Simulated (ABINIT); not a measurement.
**Run report: SnO₂, effective mass calculation (part 1 of 3)**

SnO₂ (6 atoms in the cell), computed with Kohn-Sham DFT of a periodic cell, PBE, PseudoDojo NC SR PBE v0.4.1 standard, no spin polarisation (ABINIT 10.8.3).

The structure derives from an entry of the Crystallography Open Database.

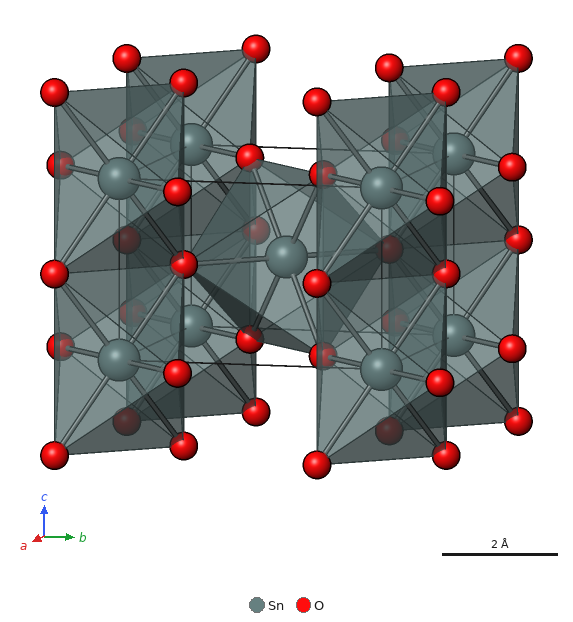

Fig. 1: The structure as given in the input (polyhedral view of the cell of the calculation, seen slightly off an axis; polyhedra are completed across the faces of the cell).

Results in brief

| quantity | value |
| --- | --- |
| outcome | converged |
| space group (tolerance 0.01 Å) | P4₂/mnm (136) |
| electrons treated | 52 |
| free energy | −6089.5375 eV |
| Fermi energy of the self-consistent step | 4.708 eV |
| pressure | 10.88 GPa |
| largest force (length of the vector) | 0.282 eV/Å |
| hardware | 1 thread of Intel Xeon (Sapphire Rapids), 32 GiB of memory available, shared host |

Notes

Points of doubt noted for this run: cutoff too low for stress. The cell is under a pressure of 10.9 GPa at this level, so it is not at its equilibrium volume.

Input
```
ndtset 3

pp_dirpath "./"
pseudos "Sn.upf, O.upf"

acell 3*1.0 Angstrom
rprim
     4.7380000000     0.0000000000     0.0000000000
     0.0000000000     4.7380000000     0.0000000000
     0.0000000000     0.0000000000     3.1865000000
ntypat 2
znucl 50 8
natom 6
typat 1 1 2 2 2 2
xred
            1/2            1/2            1/2
            0.0            0.0            0.0
   0.8071000000   0.1929000000            1/2
   0.6929000000   0.6929000000            0.0
   0.1929000000   0.8071000000            1/2
   0.3071000000   0.3071000000            0.0

ecut 952.398519 eV

ixc 11

occopt 1

nstep 80
diemac 6.0

iomode 3
prteig 0
prtebands 0

kptopt1 1
ngkpt1 4 4 6
nshiftk1 1
shiftk1 0.0 0.0 0.0
nband1 26
tolvrs1 1.0e-14
prtden1 1
prtwf1 0

kptopt2 0
nkpt2 1
kpt2
  0.0 0.0 0.0
istwfk2 1*1
nband2 32
getden2 1
kptopt3 0
nkpt3 1
kpt3
  0.0 0.0 0.0
istwfk3 1*1
nband3 32
getden3 1

iscf2 -2
nbdbuf2 2
tolwfr2 1.0e-20
nstep2 200

iscf3 -3
getwfk3 2
rfelfd3 2
rfdir3 1 1 1
nqpt3 1
qpt3 0.0 0.0 0.0
tolwfr3 1.0e-20
nbdbuf3 2
nstep3 200
efmas3 1
efmas_bands3 26 27
efmas_calc_dirs3 1
efmas_n_dirs3 5
efmas_dirs3
  1 0 0
  0 1 0
  0 0 1
  1 1 0
  1 1 1
efmas_ntheta3 100
prtwf3 0
prtden3 0
prtpot3 0
```

Launch command:
```bash
abinit run.abi > log 2>&1
```

The program's output
```
.Version 10.8.3 of ABINIT
 DATASET    1 : space group P4_2/m n m (#136); Bravais tP (primitive tetrag.)
================================================================================
 Values of the parameters that define the memory need for DATASET  1.
     intxc =       0    ionmov =       0      iscf =       7    lmnmax =       6
     lnmax =       6     mgfft =      48  mpssoang =       3    mqgrid =    3001
     natom =       6  nloc_mem =       1    nspden =       1   nspinor =       1
    nsppol =       1      nsym =      16    n1xccc =    2501    ntypat =       2
    occopt =       1   xclevel =       2
       mpw =        4789          nfft =       82944          nkpt =          24
================================================================================
================================================================================

 DATASET    2 : space group P4_2/m n m (#136); Bravais tP (primitive tetrag.)
================================================================================
 Values of the parameters that define the memory need for DATASET  2.
     intxc =       0    ionmov =       0      iscf =      -2    lmnmax =       6
     lnmax =       6     mgfft =      48  mpssoang =       3    mqgrid =    3001
     natom =       6  nloc_mem =       1    nspden =       1   nspinor =       1
    nsppol =       1      nsym =      16    n1xccc =    2501    ntypat =       2
    occopt =       1   xclevel =       2
       mpw =        4749          nfft =       82944          nkpt =           1
================================================================================
================================================================================

 DATASET    3 : space group P4_2/m n m (#136); Bravais tP (primitive tetrag.)
================================================================================
 Values of the parameters that define the memory need for DATASET  3 (RF).
     intxc =       0      iscf =      -3    lmnmax =      18     lnmax =       6
     mgfft =      48  mpssoang =       3    mqgrid =    3001     natom =       6
  nloc_mem =       1    nspden =       1   nspinor =       1    nsppol =       1
      nsym =      16    n1xccc =    2501    ntypat =       2    occopt =       1
   xclevel =       2
      nfft =       82944          nkpt =           1
================================================================================
================================================================================

--------------------------------------------------------------------------------
------------- Echo of variables that govern the present computation ------------
--------------------------------------------------------------------------------
 -outvars: echo values of preprocessed input variables --------
            acell      1.8897261259E+00  1.8897261259E+00  1.8897261259E+00 Bohr
              amu      1.18710000E+02  1.59994000E+01
           diemac      6.00000000E+00
             ecut      3.50000000E+01 Hartree
           getden1          0
           getden2          1
           getden3          1
           getwfk1          0
           getwfk2          0
           getwfk3          2
             iscf1          7
             iscf2         -2
             iscf3         -3
              ixc          11
           jdtset        1    2    3
           kptopt1          1
           kptopt2          0
           kptopt3          0
         kptrlatt        4    0    0      0    4    0      0    0    6
          kptrlen1     3.58140895E+01
          kptrlen2     3.00000000E+01
          kptrlen3     3.00000000E+01
            natom           6
            nband1         26
            nband2         32
            nband3         32
           nbdbuf1          0
           nbdbuf2          2
           nbdbuf3          2
           ndtset           3
            ngfft          48      48      36
             nkpt1         24
             nkpt2          1
             nkpt3          1
             nqpt1          0
             nqpt2          0
             nqpt3          1
            nstep1         80
            nstep2        200
            nstep3        200
             nsym          16
           ntypat           2
        optdriver1          0
        optdriver2          0
        optdriver3          1
           prtden1          1
           prtden2          1
           prtden3          0
        prtebands           0
           prteig           0
            prtwf1          0
            prtwf2          1
            prtwf3          0
           rfelfd1          0
           rfelfd2          0
           rfelfd3          2
            rprim      4.7380000000E+00  0.0000000000E+00  0.0000000000E+00
                       0.0000000000E+00  4.7380000000E+00  0.0000000000E+00
                       0.0000000000E+00  0.0000000000E+00  3.1865000000E+00
           shiftk1     0.00000000E+00  0.00000000E+00  0.00000000E+00
           shiftk2     5.00000000E-01  5.00000000E-01  5.00000000E-01
           shiftk3     5.00000000E-01  5.00000000E-01  5.00000000E-01
          spgroup         136
           tolvrs1     1.00000000E-14
           tolvrs2     0.00000000E+00
           tolvrs3     0.00000000E+00
           tolwfr1     0.00000000E+00
           tolwfr2     1.00000000E-20
           tolwfr3     1.00000000E-20
            typat      1  1  2  2  2  2
           useylm1          0
           useylm2          0
           useylm3          1
           xangst      2.3690000000E+00  2.3690000000E+00  1.5932500000E+00
                       0.0000000000E+00  0.0000000000E+00  0.0000000000E+00
                       3.8240398000E+00  9.1396020000E-01  1.5932500000E+00
                       3.2829602000E+00  3.2829602000E+00  0.0000000000E+00
                       9.1396020000E-01  3.8240398000E+00  1.5932500000E+00
                       1.4550398000E+00  1.4550398000E+00  0.0000000000E+00
            xcart      4.4767611923E+00  4.4767611923E+00  3.0108061501E+00
                       0.0000000000E+00  0.0000000000E+00  0.0000000000E+00
                       7.2263879166E+00  1.7271344680E+00  3.0108061501E+00
                       6.2038956603E+00  6.2038956603E+00  0.0000000000E+00
                       1.7271344680E+00  7.2263879166E+00  3.0108061501E+00
                       2.7496267243E+00  2.7496267243E+00  0.0000000000E+00
             xred      5.0000000000E-01  5.0000000000E-01  5.0000000000E-01
                       0.0000000000E+00  0.0000000000E+00  0.0000000000E+00
                       8.0710000000E-01  1.9290000000E-01  5.0000000000E-01
                       6.9290000000E-01  6.9290000000E-01  0.0000000000E+00
                       1.9290000000E-01  8.0710000000E-01  5.0000000000E-01
                       3.0710000000E-01  3.0710000000E-01  0.0000000000E+00
            znucl       50.00000    8.00000

================================================================================

 chkinp: Checking input parameters for consistency, jdtset=   1.

 chkinp: Checking input parameters for consistency, jdtset=   2.

 chkinp: Checking input parameters for consistency, jdtset=   3.

================================================================================
== DATASET  1 ==================================================================

--- !DatasetInfo
iteration_state: {dtset: 1, }
dimensions: {natom: 6, nkpt: 24, mband: 26, nsppol: 1, nspinor: 1, nspden: 1, mpw: 4789, }
cutoff_energies: {ecut:  35.0, pawecutdg:  -1.0, }
electrons: {nelect:   5.20000000E+01, charge:   0.00000000E+00, occopt:   1.00000000E+00, tsmear:   1.00000000E-02, }
meta: {optdriver: 0, ionmov: 0, optcell: 0, iscf: 7, paral_kgb: 0, }
...

 Exchange-correlation functional for the present dataset will be:
  GGA: Perdew-Burke-Ernzerhof functional - ixc=11
  J.P.Perdew, K.Burke, M.Ernzerhof, PRL 77, 3865 (1996)

 Real(R)+Recip(G) space primitive vectors, cartesian coordinates (Bohr,Bohr^-1):
 R(1)=  8.9535224  0.0000000  0.0000000  G(1)=  0.1116879  0.0000000  0.0000000
 R(2)=  0.0000000  8.9535224  0.0000000  G(2)=  0.0000000  0.1116879  0.0000000
 R(3)=  0.0000000  0.0000000  6.0216123  G(3)=  0.0000000  0.0000000  0.1660685
 Unit cell volume ucvol=  4.8272594E+02 bohr^3
 Angles (23,13,12)=  9.00000000E+01  9.00000000E+01  9.00000000E+01 degrees

 getcut: wavevector=  0.0000  0.0000  0.0000  ngfft=  48  48  36
         ecut(hartree)=     35.000   => boxcut(ratio)=   2.01302

--- Pseudopotential description ------------------------------------------------
- pspini: atom type   1  psp file is ./Sn.upf
  50.00000  14.00000  171031                  znucl, zion, pspdat
12 -101130 2 -1 1628                          pspcod,pspxc,lmax,lloc,mmax
     nproj     2     2     2

- pspini: atom type   2  psp file is ./O.upf
   8.00000   6.00000  171031                  znucl, zion, pspdat
12 -101130 2 -1 936                           pspcod,pspxc,lmax,lloc,mmax
     nproj     2     2     1

   4.68435495E+03                                ecore*ucvol(ha*bohr**3)
--------------------------------------------------------------------------------

================================================================================

--- !BeginCycle
iteration_state: {dtset: 1, }
solver: {iscf: 7, nstep: 80, nline: 4, wfoptalg: 0, }
tolerances: {tolvrs: 1.00E-14, }
...

     iter   Etot(hartree)      deltaE(h)  residm     vres2
 ETOT  1  -222.21613886175    -2.222E+02 3.208E-01 4.687E+02
 ETOT  2  -223.69444822807    -1.478E+00 4.520E-02 1.754E+02
 ETOT  3  -223.77349026068    -7.904E-02 8.462E-03 2.988E+01
 ETOT  4  -223.78575136779    -1.226E-02 4.856E-03 1.189E+00
 ETOT  5  -223.78627937914    -5.280E-04 2.878E-03 1.474E-02
 ETOT  6  -223.78634317417    -6.380E-05 5.009E-04 8.885E-04
 ETOT  7  -223.78636419350    -2.102E-05 3.766E-04 3.993E-05
 ETOT  8  -223.78637176297    -7.569E-06 6.687E-05 9.885E-05
 ETOT  9  -223.78637459668    -2.834E-06 5.158E-05 3.803E-07
 ETOT 10  -223.78637563849    -1.042E-06 9.270E-06 9.909E-09
 ETOT 11  -223.78637602554    -3.870E-07 7.141E-06 1.196E-08
 ETOT 12  -223.78637616992    -1.444E-07 1.299E-06 2.778E-10
 ETOT 13  -223.78637622378    -5.386E-08 9.970E-07 5.412E-11
 ETOT 14  -223.78637624392    -2.014E-08 1.828E-07 2.412E-11
 ETOT 15  -223.78637625146    -7.538E-09 1.401E-07 2.550E-11
 ETOT 16  -223.78637625428    -2.821E-09 2.581E-08 5.505E-12
 ETOT 17  -223.78637625534    -1.062E-09 1.978E-08 2.844E-12
 ETOT 18  -223.78637625572    -3.832E-10 3.655E-09 4.270E-12
 ETOT 19  -223.78637625588    -1.517E-10 2.801E-09 2.124E-12
 ETOT 20  -223.78637625594    -6.355E-11 5.187E-10 5.886E-12
 ETOT 21  -223.78637625596    -1.927E-11 3.977E-10 1.712E-11
 ETOT 22  -223.78637625597    -1.444E-11 7.375E-11 2.041E-13
 ETOT 23  -223.78637625597     1.592E-12 5.657E-11 8.557E-14
 ETOT 24  -223.78637625597    -1.279E-12 1.050E-11 7.871E-14
 ETOT 25  -223.78637625598    -6.850E-12 8.058E-12 1.175E-13
 ETOT 26  -223.78637625597     1.100E-11 1.496E-12 5.848E-15

 At SCF step   26       vres2   =  5.85E-15 < tolvrs=  1.00E-14 =>converged.

 Cartesian components of stress tensor (hartree/bohr^3)
  sigma(1 1)= -3.28340364E-04  sigma(3 2)=  0.00000000E+00
  sigma(2 2)= -3.28340364E-04  sigma(3 1)=  0.00000000E+00
  sigma(3 3)= -4.53163573E-04  sigma(2 1)=  0.00000000E+00

--- !ResultsGS
iteration_state: {dtset: 1, }
comment   : Summary of ground state results
lattice_vectors:
- [  8.9535224,   0.0000000,   0.0000000, ]
- [  0.0000000,   8.9535224,   0.0000000, ]
- [  0.0000000,   0.0000000,   6.0216123, ]
lattice_lengths: [   8.95352,    8.95352,    6.02161, ]
lattice_angles: [ 90.000,  90.000,  90.000, ] # degrees, (23, 13, 12)
lattice_volume:   4.8272594E+02
convergence: {deltae:  1.100E-11, res2:  5.848E-15, residm:  1.496E-12, diffor: null, }
etotal    :  -2.23786376E+02
entropy   :   0.00000000E+00
fermie    :   1.73033958E-01
cartesian_stress_tensor: # hartree/bohr^3
- [ -3.28340364E-04,   0.00000000E+00,   0.00000000E+00, ]
- [  0.00000000E+00,  -3.28340364E-04,   0.00000000E+00, ]
- [  0.00000000E+00,   0.00000000E+00,  -4.53163573E-04, ]
pressure_GPa:   1.0884E+01
xred      :
- [  5.0000E-01,   5.0000E-01,   5.0000E-01, Sn]
- [  0.0000E+00,   0.0000E+00,   0.0000E+00, Sn]
- [  8.0710E-01,   1.9290E-01,   5.0000E-01,  O]
- [  6.9290E-01,   6.9290E-01,   0.0000E+00,  O]
- [  1.9290E-01,   8.0710E-01,   5.0000E-01,  O]
- [  3.0710E-01,   3.0710E-01,   0.0000E+00,  O]
cartesian_forces: # hartree/bohr
- [ -0.00000000E+00,  -0.00000000E+00,  -0.00000000E+00, ]
- [ -0.00000000E+00,  -0.00000000E+00,  -0.00000000E+00, ]
- [ -3.87740203E-03,   3.87740203E-03,  -0.00000000E+00, ]
- [  3.87740203E-03,   3.87740203E-03,  -0.00000000E+00, ]
- [  3.87740203E-03,  -3.87740203E-03,  -0.00000000E+00, ]
- [ -3.87740203E-03,  -3.87740203E-03,  -0.00000000E+00, ]
force_length_stats: {min:   0.00000000E+00, max:   5.48347454E-03, mean:   3.65564969E-03, }
...

 Integrated electronic density in atomic spheres:
 ------------------------------------------------
 Atom  Sphere_radius  Integrated_density
    1        2.00000         10.46857569
    2        2.00000         10.46857569
    3        2.00000          6.31488637
    4        2.00000          6.31488637
    5        2.00000          6.31488637
    6        2.00000          6.31488637
================================================================================

 ----iterations are completed or convergence reached----

 Mean square residual over all n,k,spin=   23.980E-16; max=  14.964E-13
 reduced coordinates (array xred) for    6 atoms
       0.500000000000      0.500000000000      0.500000000000
       0.000000000000      0.000000000000      0.000000000000
       0.807100000000      0.192900000000      0.500000000000
       0.692900000000      0.692900000000      0.000000000000
       0.192900000000      0.807100000000      0.500000000000
       0.307100000000      0.307100000000      0.000000000000
 rms dE/dt=  2.3144E-02; max dE/dt=  3.4716E-02; dE/dt below (all hartree)
    1       0.000000000000      0.000000000000      0.000000000000
    2       0.000000000000      0.000000000000      0.000000000000
    3       0.034716405891     -0.034716405891      0.000000000000
    4      -0.034716405891     -0.034716405891      0.000000000000
    5      -0.034716405891      0.034716405891      0.000000000000
    6       0.034716405891      0.034716405891      0.000000000000

 cartesian coordinates (angstrom) at end:
    1      2.36900000000000     2.36900000000000     1.59325000000000
    2      0.00000000000000     0.00000000000000     0.00000000000000
    3      3.82403980000000     0.91396020000000     1.59325000000000
    4      3.28296020000000     3.28296020000000     0.00000000000000
    5      0.91396020000000     3.82403980000000     1.59325000000000
    6      1.45503980000000     1.45503980000000     0.00000000000000

 cartesian forces (hartree/bohr) at end:
    1     -0.00000000000000    -0.00000000000000    -0.00000000000000
    2     -0.00000000000000    -0.00000000000000    -0.00000000000000
    3     -0.00387740203237     0.00387740203237    -0.00000000000000
    4      0.00387740203237     0.00387740203237    -0.00000000000000
    5      0.00387740203237    -0.00387740203237    -0.00000000000000
    6     -0.00387740203237    -0.00387740203237    -0.00000000000000
 frms,max,avg= 2.5849347E-03 3.8774020E-03   0.000E+00  0.000E+00  0.000E+00 h/b
```
